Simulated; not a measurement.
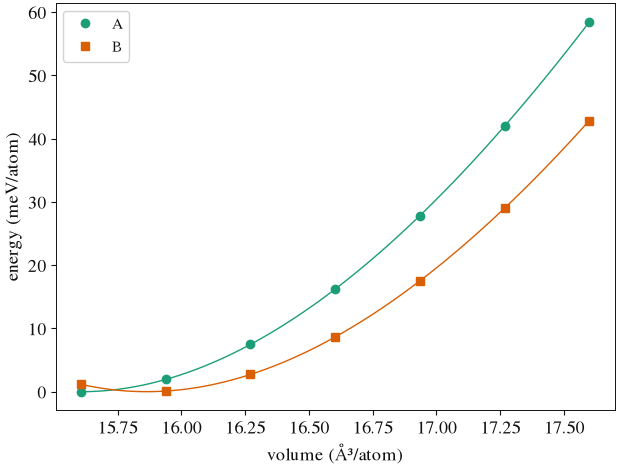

The figure compares two calculations of the energy against volume, each curve from its own zero. The first is for Al, space group Fm-3m (No. 225).

The cell holds 1 atom.

Calculation: plane-wave DFT, no spin polarisation; energies at scaled volumes of the given cell, shape and fractions fixed, counted from the fit's minimum, third-order Birch-Murnaghan fit. Level: PBE with D4.

k mesh 11×11×11; occupations Fermi–Dirac; smearing width 0.05 eV; potentials built-in PAW; wave cutoff 420 eV; density cutoff 1680 eV.

In the second, the level changes from PBE with D4 to RPBE with D4.

> Which of A and B is the second calculation, and what did the change do?

A. The equilibrium volume falls from 15.86 to 15.61 Å³/atom (−1.6 %) and the bulk modulus rises from 87.5 to 91.4 GPa (+4.5 %).

For RPBE with D4, limits of the calculation: the fit and the printed pressures may not fully agree, or the minimum may lie near the end of the range; the functional was run on potentials made for another functional.

V0 and the bulk modulus come from third-order Birch–Murnaghan fits.

Wall-clock times: PBE+D4 single point (7 runs), 0.42 to 0.5 s each; RPBE+D4 single point (7 runs), 0.44 to 0.46 s each; PBE+D4 equation of state, 3.2 s; RPBE+D4 equation of state, 3.2 s. They ran on 2 threads of Arm Neoverse V1. This isn't a like-for-like benchmark. The hosts were shared, and the program was a development build.
